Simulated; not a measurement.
A series of calculations on HfB

**1. Vibrations**

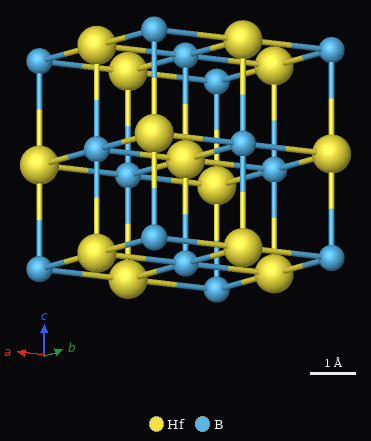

Lattice vibrations of crystalline HfB relaxed at 10 GPa, space group Fm-3m (No. 225), at the zone centre. Style: ball-and-stick. Shown: the conventional cell (4 times the calculation's cell), from a free direction. Lengths and directions refer to the drawn axes.

Computed with DFT PBE, scalar-relativistic, plane waves, PAW.

Input file:
```yaml
crystal:
  lattice:
    - [0.0, 2.3752645417, 2.3752645417]
    - [2.3752645417, 0.0, 2.3752645417]
    - [2.3752645417, 2.3752645417, 0.0]
  atoms:
    - { symbol: Hf, position: [0.5, 0.5, 0.5] }
    - { symbol: B, position: [0.0, 0.0, 0.0] }
basis:
  ecutwfc: 420
kpoints:
  mp_grid: { grid: [16, 16, 16] }
hamiltonian:
  xc: pbe
scf:
  occupations: { method: fermi_dirac, width: 0.15 }
output:
  eigenvalues: true
phonons:
  method: dfpt
  eigenvectors: true
```

Launched with:
```bash
dft run input.yaml --threads 1 --pin off --max-ram 3072MiB --backend cpu --events-out ev --progress --plain --runs-dir out
```

The frequencies depend somewhat on the k-mesh and the smearing.

Which optical modes does it have, at what frequencies, and is it stable there?

The calculation's cell holds 2 atoms, so there are 3 optical modes, in 1 level. The optical modes span T₁u. No level is unstable.

```json
{"level": "1", "symmetry": "T₁u", "frequency (cm⁻¹)": "492", "activity": "infrared-active"}
```

In this calculation the crystal has no gap, so free carriers would screen its infrared response.

The modes drawn as arrows (one member of each degenerate set):

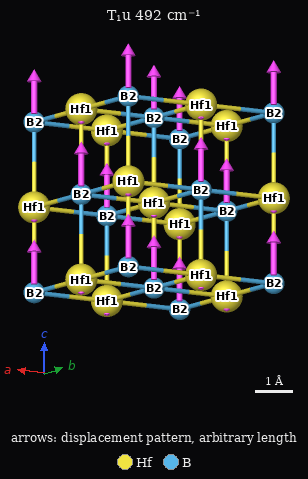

**2. One mode**

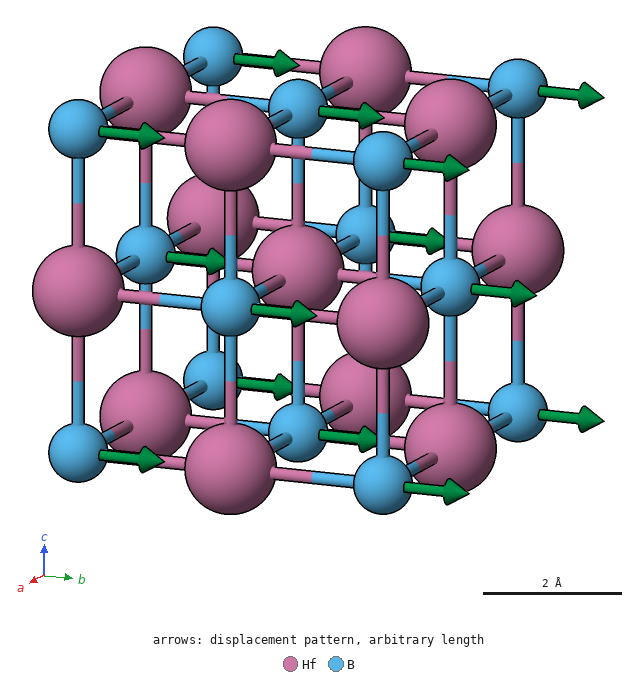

One vibrational mode of crystalline HfB at the zone centre. Displacements are drawn as green arrows; their common scale and sign are arbitrary. Style: ball-and-stick. Shown: the conventional cell (4 times the calculation's cell), slightly off an axis. Lengths and directions refer to the drawn axes.

Level of theory: DFT PBE, scalar-relativistic, plane waves, PAW. Set-up: plane-wave cutoff 420 eV; k-point mesh 16 × 16 × 16; occupations fermi dirac; smearing width 0.15 eV; no spin polarisation.

The frequencies depend somewhat on the k-mesh and the smearing.

### What mode is this, and where does it lie in the spectrum?

This is the T₁u mode (triply degenerate; one member of the set is drawn) at 453 cm⁻¹, the only optical level, infrared-active by symmetry. The B sublattice moves against the Hf sublattice, along b; it stretches short B–Hf bonds (2.42 Å); the kinetic energy is shared as B 94 %, Hf 6 %. In this calculation the crystal has no gap, so free carriers would screen its infrared response.

**3. One mode**

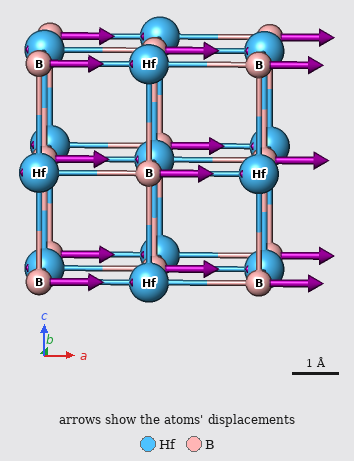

One vibrational mode of crystalline HfB at 0.98 times its rest volume at the zone centre. The purple arrows are the displacements of the atoms (eigenvector over the root of the mass), of arbitrary overall length and sign. The picture is a ball-and-stick view of the conventional cell (4 times the calculation's cell), seen from a free direction. Lengths and directions refer to the drawn axes.

Theory: DFT PBE, scalar-relativistic, plane waves, PAW.

Input
```yaml
crystal:
  lattice:
    - [0.0, 2.4018656692, 2.4018656692]
    - [2.4018656692, 0.0, 2.4018656692]
    - [2.4018656692, 2.4018656692, 0.0]
  atoms:
    - { symbol: Hf, position: [0.5, 0.5, 0.5] }
    - { symbol: B, position: [0.0, 0.0, 0.0] }
basis:
  ecutwfc: 420
kpoints:
  mp_grid: { grid: [16, 16, 16] }
hamiltonian:
  xc: pbe
scf:
  occupations: { method: fermi_dirac, width: 0.15 }
output:
  eigenvalues: true
phonons:
  method: dfpt
  eigenvectors: true
```

Run as
```bash
dft run input.yaml --threads 1 --pin off --max-ram 3072MiB --backend cpu --events-out ev --progress --plain --runs-dir out
```

The frequencies depend somewhat on the k-mesh and the smearing.

**Give the symmetry, activity and frequency of this mode.**

This is the T₁u mode (triply degenerate; one member of the set is drawn) at 14.0 THz, the only optical level, infrared-active by symmetry. The B sublattice moves against the Hf sublattice, along a; it stretches short B–Hf bonds (2.40 Å); the kinetic energy is shared as B 94 %, Hf 6 %. In this calculation the crystal has no gap, so free carriers would screen its infrared response.

**4. Softest mode**

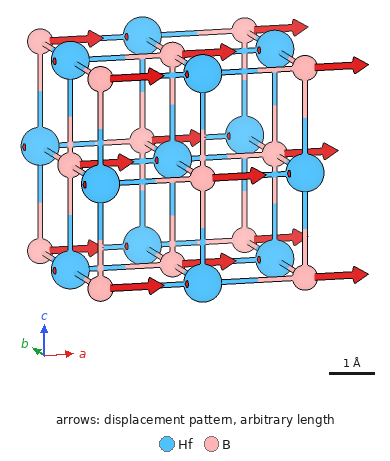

The lowest optical mode of a crystal of HfB relaxed at 3 GPa, space group Fm-3m (No. 225), at the zone centre. Displacements are drawn as red arrows; their common scale and sign are arbitrary. The picture is a ball-and-stick view of the conventional cell (4 times the calculation's cell), seen slightly off an axis. Lengths and directions refer to the drawn axes.

The calculation used DFT PBE, scalar-relativistic, plane waves, PAW. Set-up: plane-wave cutoff 420 eV; k-point mesh 16 × 16 × 16; occupations fermi dirac; smearing width 0.15 eV; target pressure 3 GPa; no spin polarisation.

The frequencies depend somewhat on the k-mesh and the smearing.

### Is the structure stable against all modes at this point?

Yes: this softest mode has a real frequency, and so have all others here. That speaks for this wave vector alone: the rest of the zone isn't judged here. This is the T₁u mode (triply degenerate; one member of the set is drawn) at 14.0 THz, the only optical level, infrared-active by symmetry. The B sublattice moves against the Hf sublattice, along a; it stretches short B–Hf bonds (2.40 Å); the kinetic energy is shared as B 94 %, Hf 6 %. In this calculation the crystal has no gap, so free carriers would screen its infrared response.

Run times: 4 timed runs behind this (PBE phonon) took 51 to 56 s of wall time each, on one thread of Arm Neoverse V1. The hosts were shared, so the times are rough. The program was a development build.
